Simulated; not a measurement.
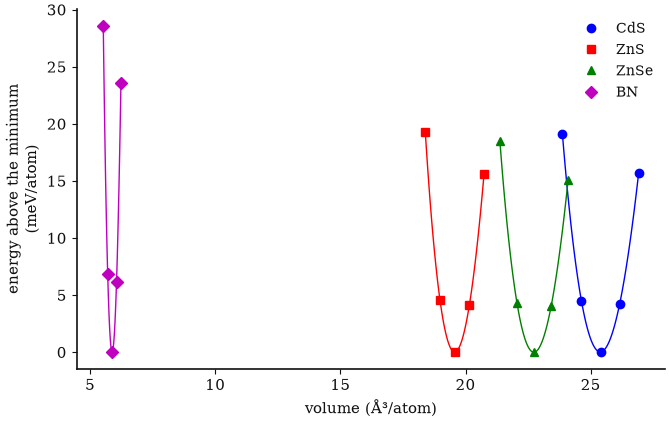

Plotted: energy above the minimum against volume, with one curve for each compound, for BN, CdS, ZnS and ZnSe (all in space group F-43m (No. 216)).

Computed with an electronic-structure code: third-order Birch-Murnaghan fit to density functional energies at scaled volumes of the given relaxed cell, shape and atoms relaxed at each volume (as far as symmetry leaves them free); energies count from the fitted minimum; plane waves with PAW datasets, Γ-centred k mesh. Level: r2SCAN, no spin polarisation.

```tsv
setting	value
wave cutoff	500 eV
occupations	Gaussian
smearing width	0.02 eV
```

Settings that differ: CdS: k mesh 8×8×8; ZnS: k mesh 8×8×8; ZnSe: k mesh 8×8×8; BN: k mesh 12×12×12.

Order the curves by fitted equilibrium volume, smallest first.

BN 5.88, ZnS 19.56, ZnSe 22.73, CdS 25.38 Å³/atom.

The computed values:

CdS:
```tsv
volume (Å³/atom)	energy above the minimum (meV/atom)
23.870	19.1
24.632	4.5
25.394	0.0
26.155	4.2
26.917	15.7
```

ZnS:
```tsv
volume (Å³/atom)	energy above the minimum (meV/atom)
18.390	19.3
18.977	4.6
19.564	0.0
20.151	4.1
20.737	15.6
```

ZnSe:
```tsv
volume (Å³/atom)	energy above the minimum (meV/atom)
21.372	18.5
22.054	4.3
22.736	0.0
23.418	4.0
24.100	15.1
```

BN:
```tsv
volume (Å³/atom)	energy above the minimum (meV/atom)
5.526	28.6
5.703	6.8
5.879	0.0
6.055	6.1
6.232	23.6
```

Wall-clock times with 2 atoms in the input, where recorded: r2SCAN single point (16 runs), 1.7 to 8.5 s each on one thread; r2SCAN cell relaxation (4 runs), 4.6 to 24 s each on 1 to 2 threads. They ran on various AMD EPYC, Arm Neoverse and Intel Xeon processors. This isn't a like-for-like benchmark. The hosts were shared, so the times are rough. The program was a development build.
